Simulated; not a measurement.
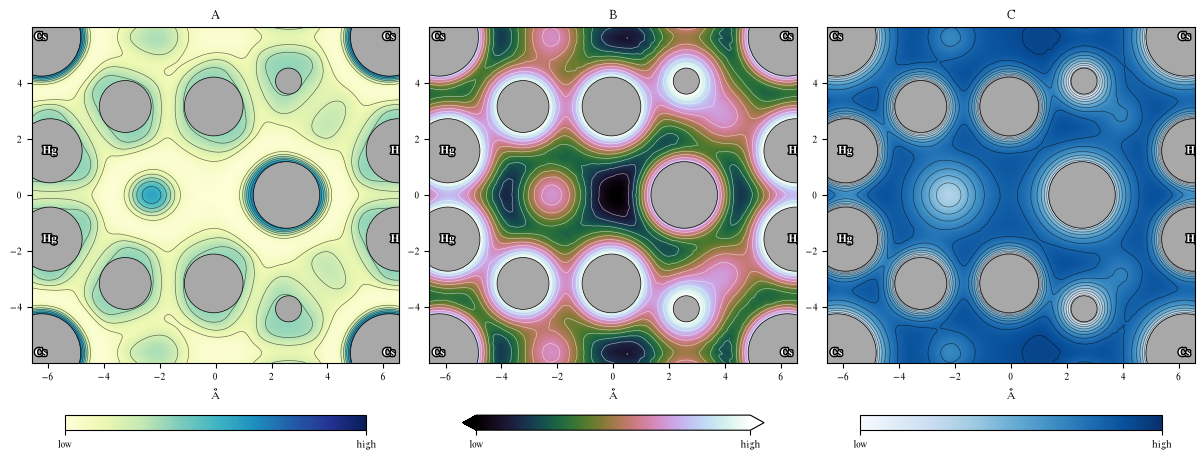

Cs5Hg19: 3 fields on the (100) plane of the conventional cell, with unlabelled colour scales. Grey discs cover the atomic cores.

Space group I4/m; a structure from a database of computed crystals, not necessarily the ambient phase; started from the database_87 prototype, which need not be the ambient phase; computed without spin polarisation.

These are results of DFT PBE, scalar-relativistic, plane waves, PAW, not measurements.

```yaml
crystal:
  lattice:
    - [12.44559, 0.00000, 0.00000]
    - [0.00000, 12.44559, 0.00000]
    - [0.00000, 0.00000, 11.29758]
  atoms:
    - { symbol: Cs, position: [0.17784, 0.38158, 0.50000] }
    - { symbol: Cs, position: [0.67784, 0.88158, 0.00000] }
    - { symbol: Cs, position: [0.11842, 0.67784, 0.00000] }
    - { symbol: Cs, position: [0.61842, 0.17784, 0.50000] }
    - { symbol: Cs, position: [0.88158, 0.32216, 0.00000] }
    - { symbol: Cs, position: [0.38158, 0.82216, 0.50000] }
    - { symbol: Cs, position: [0.32216, 0.11842, 0.00000] }
    - { symbol: Cs, position: [0.82216, 0.61842, 0.50000] }
    - { symbol: Cs, position: [0.00000, 0.00000, 0.50000] }
    - { symbol: Cs, position: [0.50000, 0.50000, 0.00000] }
    - { symbol: Hg, position: [0.29746, 0.11255, 0.63974] }
    - { symbol: Hg, position: [0.79746, 0.61255, 0.13974] }
    - { symbol: Hg, position: [0.38745, 0.79746, 0.13974] }
    - { symbol: Hg, position: [0.88745, 0.29746, 0.63974] }
    - { symbol: Hg, position: [0.61255, 0.20254, 0.13974] }
    - { symbol: Hg, position: [0.11255, 0.70254, 0.63974] }
    - { symbol: Hg, position: [0.20254, 0.38745, 0.13974] }
    - { symbol: Hg, position: [0.70254, 0.88745, 0.63974] }
    - { symbol: Hg, position: [0.20254, 0.38745, 0.86026] }
    - { symbol: Hg, position: [0.70254, 0.88745, 0.36026] }
    - { symbol: Hg, position: [0.11255, 0.70254, 0.36026] }
    - { symbol: Hg, position: [0.61255, 0.20254, 0.86026] }
    - { symbol: Hg, position: [0.88745, 0.29746, 0.36026] }
    - { symbol: Hg, position: [0.38745, 0.79746, 0.86026] }
    - { symbol: Hg, position: [0.29746, 0.11255, 0.36026] }
    - { symbol: Hg, position: [0.79746, 0.61255, 0.86026] }
    - { symbol: Hg, position: [0.00000, 0.50000, 0.25000] }
    - { symbol: Hg, position: [0.50000, 0.00000, 0.75000] }
    - { symbol: Hg, position: [0.50000, 0.00000, 0.25000] }
    - { symbol: Hg, position: [0.00000, 0.50000, 0.75000] }
    - { symbol: Hg, position: [0.41843, 0.32750, 0.72007] }
    - { symbol: Hg, position: [0.91843, 0.82750, 0.22007] }
    - { symbol: Hg, position: [0.17250, 0.91843, 0.22007] }
    - { symbol: Hg, position: [0.67250, 0.41843, 0.72007] }
    - { symbol: Hg, position: [0.82750, 0.08157, 0.22007] }
    - { symbol: Hg, position: [0.32750, 0.58157, 0.72007] }
    - { symbol: Hg, position: [0.08157, 0.17250, 0.22007] }
    - { symbol: Hg, position: [0.58157, 0.67250, 0.72007] }
    - { symbol: Hg, position: [0.08157, 0.17250, 0.77993] }
    - { symbol: Hg, position: [0.58157, 0.67250, 0.27993] }
    - { symbol: Hg, position: [0.32750, 0.58157, 0.27993] }
    - { symbol: Hg, position: [0.82750, 0.08157, 0.77993] }
    - { symbol: Hg, position: [0.67250, 0.41843, 0.27993] }
    - { symbol: Hg, position: [0.17250, 0.91843, 0.77993] }
    - { symbol: Hg, position: [0.41843, 0.32750, 0.27993] }
    - { symbol: Hg, position: [0.91843, 0.82750, 0.77993] }
    - { symbol: Hg, position: [0.00000, 0.00000, 0.00000] }
    - { symbol: Hg, position: [0.50000, 0.50000, 0.50000] }
```

**Match the panels to the quantities (electron localisation function, electrostatic potential energy of an electron and valence pseudo-density).**

Panel A: electron localisation function. Panel B: valence pseudo-density. Panel C: electrostatic potential energy of an electron (low next to the atoms, rising into the space between them). From the grid: Hg–Hg (3.16 Å): the density is about 0.18 e/Å³ at the midpoint; the ELF is about 0.20 at the midpoint: no shared electron pair shows on this line.

Cost: a run of the PBE cell relaxation behind this (24 atoms in its input) took 6.1 min of wall time on 8 threads of Arm Neoverse N1, with a peak memory of 9.9 GiB. Command: `dft run input.yaml --threads 8 --pin off --max-ram 20480MiB --backend cpu --events-out ev --progress --plain --runs-dir out`. The host was shared with other jobs. The program was a development build.
